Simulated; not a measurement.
**Run report: CaCo₂As₂, band-structure calculation (part 1 of 2)**

The run: band-structure calculation of CaCo₂As₂ (10 atoms in the cell). Method and program: DFT r2SCAN, scalar-relativistic, plane waves, PAW, spin-polarised.

The structure derives from a Materials Project entry. Figures and captions count atoms from 1; the log counts them from 0 in places.

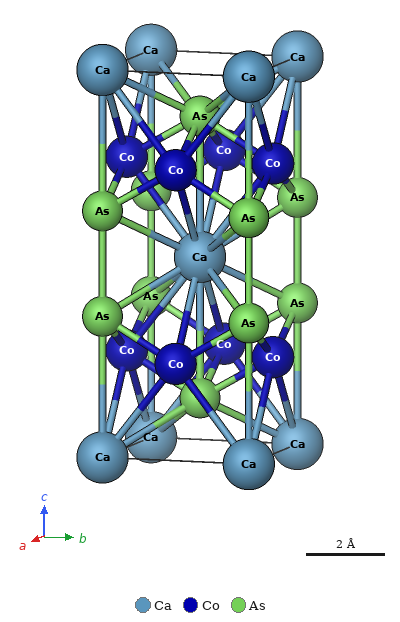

The structure as given in the input (ball-and-stick view of the cell of the calculation, seen slightly off an axis).

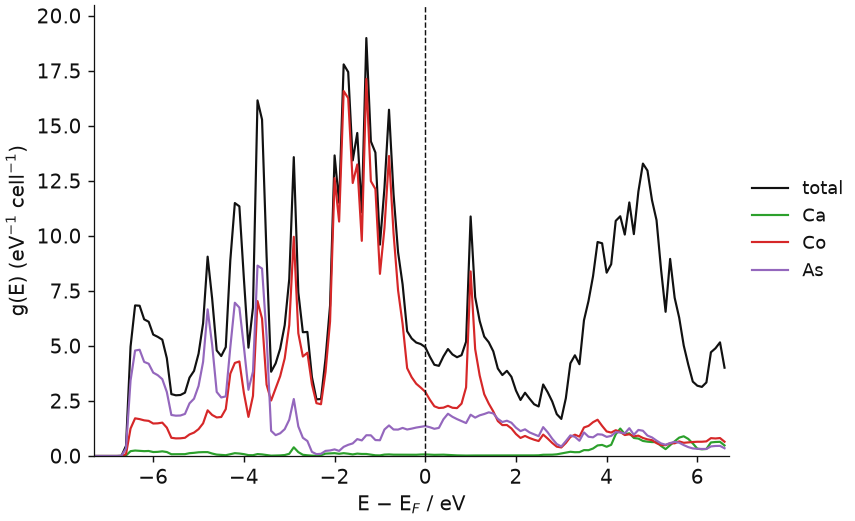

Density of states (projected on Löwdin-orthogonalised atomic shells), with energies from the Fermi level. There are states at the Fermi level: a metal at this level of theory.

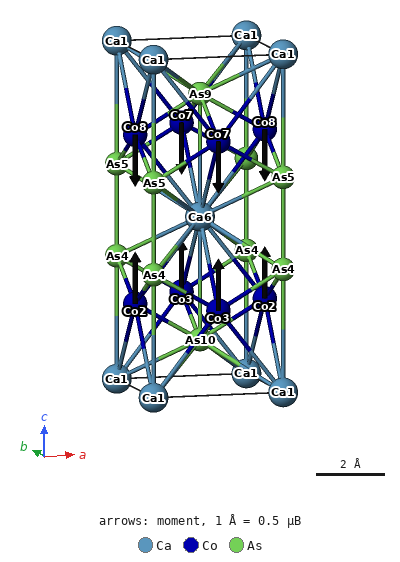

Magnetic moments of the sites as black arrows (ball-and-stick view of the cell of the calculation, seen slightly off an axis; atoms are numbered from 1 in the order of the input); small moments hardly show. The run is collinear, so the axis drawn is arbitrary. Site moments: Co7, Co8 (−0.78 μB); Co2, Co3 (0.78 μB). They are counted near the atoms and needn't add up to the moment of the cell.

The input and output of the run follow.

### Input file
```yaml
crystal:
  lattice:
    - [3.9964867696, 0.0, 0.0]
    - [0.0, 3.9964867696, 0.0]
    - [0.0, 0.0, 10.1366319531]
  atoms:
    - { symbol: Ca, position: [0.0, 0.0, -4.759e-07] }
    - { symbol: Co, position: [0.0, 0.5, 0.25], spin: 0.86 }
    - { symbol: Co, position: [0.5, 0.0, 0.25], spin: 0.86 }
    - { symbol: As, position: [0.0, 0.0, 0.3638553269] }
    - { symbol: As, position: [0.0, 0.0, 0.6361447011] }
    - { symbol: Ca, position: [0.5, 0.5, 0.5000004759] }
    - { symbol: Co, position: [0.5, 1.0, 0.75], spin: -0.86 }
    - { symbol: Co, position: [1.0, 0.5, 0.75], spin: -0.86 }
    - { symbol: As, position: [0.5, 0.5, 0.8638552989] }
    - { symbol: As, position: [0.5, 0.5, 1.1361446731] }
basis:
  ecutwfc: 500
  ecutrho_ratio: 4
kpoints:
  mp_grid: { grid: [10, 10, 4] }
  band_path:
    path:
      - [[0.0, 0.0, 0.0], [0.5, 0.5, 0.0], [0.5, 0.5, 0.5], [0.5, 0.0, 0.5], [0.0, 0.0, 0.0], [0.0, 0.0, 1.0], [0.42227882, 0.0, 1.0]]
      - [[0.57772118, 0.0, 0.0], [0.0, 0.0, 0.0]]
      - [[0.5, 0.5, 0.0], [0.57772118, 0.42227882, 0.0]]
      - [[0.42227882, 0.42227882, 1.0], [0.0, 0.0, 1.0]]
    npoints: 10
hamiltonian:
  xc: r2scan
scf:
  occupations: { method: gaussian, width: 0.05 }
  n_extra_bands: 42
output:
  forces: true
  stress: true
  eigenvalues: true
  populations: true
  dos: { projected: true, de: 0.02, nscf_kmesh: { grid: [15, 15, 6] } }
  bader: false
magnetization:
  spin_polarized: true
checkpoint:
  read: start.run
  write: ck
  compress: false
  write_wavefunctions: false
  write_every: 100000
```

Command:
```bash
dft run input.yaml --threads 4 --pin off --max-ram 10240MiB --backend cpu --events-out ev --progress --plain --runs-dir out
```

### Output
```
Warning: checkpoint.read: spin seed differs: saved 236925921460…, current 8a05b56a9508…; the loaded state replaces the seed-built initial guess (but the starting_ns of a DFT+U solve that opens without the state's occupation matrices), so the run may converge into the producing seed's basin, or, where the symmetry group that follows from this deck's starting moments and starting_ns does not hold the saved magnetisation, lose that magnetisation at its first build. Where atoms have moved since the state was saved, this difference can also decide whether moments are moved with them. A self-consistent run of this deck without the state starts from its starting moments and, under a DFT+U term, its starting_ns
scf.n_extra_bands = 42 over 74 filled bands (N_el = 148.0): the run solves 116 bands
Engine: dft, x86_64-unknown-linux-gnu
Pseudopotentials: kind: paw
Pseudopotential: Ca, paw, valence charge 10, recommended cutoff 500 eV (meta_gga), Ca.paw
Pseudopotential: Co, paw, valence charge 17, recommended cutoff 500 eV (meta_gga), Co.paw
Pseudopotential: As, paw, valence charge 15, recommended cutoff 500 eV (meta_gga), As.paw
Functional definition: r2SCAN
  parameter k0 = 0.174
  parameter k1 = 0.065
  parameter a1 = 4.9479
  exchange = r2scan_x(k0 = k0, k1 = k1, a1 = a1)
  correlation = r2scan_c
Crystal: 10 atoms, lattice volume = 161.901 Å³
Basis set: ecut = 500 eV, 4157 PW (Γ), exchange–correlation on 120×120×300 points (64 copies of the dense FFT grid, shifted against one another)
Bands: 116, of which v1, the nominal top of the filled ones, is band 74 counted from 1 (73 counted from 0)
Symmetry: 16 space group operations
Space group: P4/nmm (ITA 129), of the structure as read, at distance tolerance 5.5e-5 Å
Magnetic group: BNS 129.422 (UNI 1082), of the structure as read, at distance tolerance 5.5e-5 Å
k-points: 63 of 400
Non-local potential: Ca, projectors of the file, l = 0: 3, l = 1: 2, l = 2: 2
Non-local potential: Co, projectors of the file, l = 0: 3, l = 1: 2, l = 2: 3, l = 3: 1
Non-local potential: As, projectors of the file, l = 0: 2, l = 1: 2, l = 2: 3, l = 3: 1
PAW form: soft (Blöchl's): semilocal exchange-correlation on the pseudo side does not see the compensation charge
PAW frozen core: Ca, regenerated for the run's functional (the file was generated under x = pbe(κ = 0.804, μ = 0.2195149727645171), c = pbe(β = 0.06672455060314922))
PAW frozen core: Co, regenerated for the run's functional (the file was generated under x = pbe(κ = 0.804, μ = 0.2195149727645171), c = pbe(β = 0.06672455060314922))
PAW frozen core: As, regenerated for the run's functional (the file was generated under x = pbe(κ = 0.804, μ = 0.2195149727645171), c = pbe(β = 0.06672455060314922))
PAW one-centre angular grid: Ca, 302 points (default); XC on 160 Gauss nodes
PAW one-centre angular grid: Co, 590 points (default); XC on 160 Gauss nodes
PAW one-centre angular grid: As, 590 points (default); XC on 160 Gauss nodes
Initial density: read from a saved state, or passed on in memory by an earlier SCF of this step, an earlier step, the calling program or the single point that the run made first
Stability of the state it starts from, as read at its close in the collinear treatment: not read, because the mixer in use, unlike msr1, does not test its closes by its own steps (another_mixer); its run was given moments
Starting moments: Σ|m| = 3.44 μB on 4 of 10 sites; this step starts from the density that it was given
Initial wavefunctions: pseudopotential atomic-orbital guess
Functional: x = r2scan, c = r2scan; τ floored in thin density (d = 2e-4 eV/Å³)
the translation (0.5, 0.5, 0.5) carries every atom to within crystal.symmetry.tolerance of an atom of its element with the starting moment reversed, but both spin channels are solved: the run starts from a saved state that isn't shown to keep it, or this solve from the single point that its walk made first
iter 1 solved again at ethr=1.89e-6 eV; its pass at ethr=3.10e-3 eV (dr2=2.80e-3 eV) is discarded
SCF iter   1: F=—  HF=-43633.836006 eV  |F-HF|=—  |Δ(HF+E_count)|=         —  Δρ=2.18e-6 (↑2.18e-6 ↓2.06e-6)  dr2=7.21e-9  dr2_τ=1.27e-9  dr2_m=1.11e-9  M=-0.000 μB ∫|m|=3.561 μB  β_m=1.20  ethr=1.89e-6  ⟨swp⟩=5.8  Hψ=98912  notcnv=0  defer=5
eigensolver tolerance schedule: the retry pair's looser diagonalisation over-reported the residual by 388738.21 of it (diagonalisation noise at an unbounded share of the residual, at the tolerance the schedule requests for it); recorded, not acted on — ethr = c·dr2/N_el stays at c = 1.0e-1
preconditioner: auto → Kerker (q_TF=auto, 2.688 Å⁻¹)  [metal: Δε(μ)=0.014 eV  Ē_g=14.932 eV  σ=0.050 eV  W_gap=0.16  n_scr=56 (ndim 8)  ℏωp=24.8 eV  f_vac=0.000  D(μ)=5.57/eV (n_scr^D=48)]
spin=Collinear: Kerker preconditioning applied to the charge; magnetization (m = ρ↑ − ρ↓) channel mixes plain (no charge-response kernel on spin).
SCF iter   2: F=—  HF=-43633.835811 eV  |F-HF|=—  |Δ(HF+E_count)|=   1.95e-4  Δρ=1.31e-6 (↑1.31e-6 ↓1.07e-6)  dr2=1.13e-9  dr2_τ=1.17e-9  dr2_m=1.25e-9  M=-0.000 μB ∫|m|=3.561 μB  β_m=1.20  ethr=4.87e-12  ⟨swp⟩=9.7  Hψ=77870  notcnv=0  κ⁻¹=1.0e0(r=1)
SCF iter   3: F=-43633.835811 eV  HF=-43633.835811 eV  |F-HF|=5.82e-11  |Δ(HF+E_count)|=  9.90e-10  Δρ=5.97e-7 (↑5.81e-7 ↓5.97e-7)  dr2=4.58e-10  dr2_τ=1.75e-10  dr2_m=1.27e-10  M=-0.000 μB ∫|m|=3.561 μB  ethr=1.00e-12  ⟨swp⟩=1.0  Hψ=31446  notcnv=0
SCF 1 converged in 3 iterations: F = -43633.835811 eV  dr2 = 4.58e-10
  greatest PAW one-centre occupation: 1.004 electrons in one spin orbital (limit 2), on the Co atom at site 7 (counted from 0), in its partial waves of l = 1
this state was not tested for a lower state beside it, because the mixer in use, unlike msr1, does not test its closes by its own steps (another_mixer; see scf.mixing.algorithm and scf.lower_state_search)
NSCF: frozen V_eff on 94 k-points
the translation (0.5, 0.5, 0.5) carries every atom to within crystal.symmetry.tolerance of an atom of its element with the starting moment reversed, but both spin channels are solved: the SCF whose density it solves on was not solved under it
NSCF: frozen V_eff on 144 k-points
the translation (0.5, 0.5, 0.5) carries every atom to within crystal.symmetry.tolerance of an atom of its element with the starting moment reversed, but both spin channels are solved: the SCF whose density it solves on was not solved under it
SCF converged after 3 iterations
Magnetization: -0.0000 μB (74.0000 up, 74.0000 down)
Absolute magnetization: 3.5612 μB (∫|ρ↑−ρ↓|, with the PAW one-centre terms)
Spin contamination: 1.4137 ħ² per cell (⟨S²⟩ above its minimum at these occupations)
Per-site moments (μB) at R_I (Å): [(-6.765289410778971e-8, 1.2972763926369966), (0.784825556986427, 0.9518785384460756), (0.784825556986427, 0.9518785384460756), (0.008771518625761861, 0.9518785384460756), (-0.008771829941039193, 0.951878479890929), (-6.765289439656918e-8, 1.2972763926369966), (-0.7848296751088543, 0.951878479890929), (-0.7848296751088546, 0.951878479890929), (-0.008771829941039267, 0.9518784798909291), (0.008771518625762028, 0.9518785384460756)]
Free energy (F): -43633.835811 eV
Harris-Foulkes:  -43633.835811 eV  (|F-HF|=5.82e-11)
Internal energy: -43633.828854 eV  (E = F + TS)
E sigma→0 (E₀):  -43633.832332 eV
Entropy (-TS):   -0.006957 eV (-0.696 meV/atom)
Fermi energy:    13.831381 eV
--- Per-component energies (eV) ---
  E_band       = -2341.866015
  E_kinetic    = 2803.049620
  E_local      = -23419.471616  (includes V_loc(G=0)·N_el)
  E_nonlocal   = -698.869948
  E_hartree    = 10919.306206
  E_xc         = -1204.663690
  E_vxc        = -1651.513921  (∫ρ·V_xc dr)
  E_paw        = -15237.161202  (= ΣΔE_a)
  E_vpaw       = -1314.159322  (= ΣTr[D̂ρ^β])
  E_aug_tail   = 0.000115  (compensation charges beyond the density's cutoff)
  E_vtau       = 100.485128  (kinetic-family band-sum trace: ∫τ·v_τ [+ j·A + Jᵃ·Aᵃ] dr)
  E_ewald      = -16788.566552
  E_core_change = -7.451786  (= ΣΔE_core)
  E_smearing   = -0.006957  (= −TS)
  E_closure    = -0.000000  (closes the sum)
  Σ components = -43633.835811   (vs F -43633.835811, Δ=0.00e0)
```

Time and hardware: the run behind this (10 atoms in its input, 3 SCF iterations) took 3.3 min of wall time on 4 threads of Intel Xeon at 2.7 GHz, with a peak memory of 3.2 GiB. The host was shared with other jobs. The program was a development build.
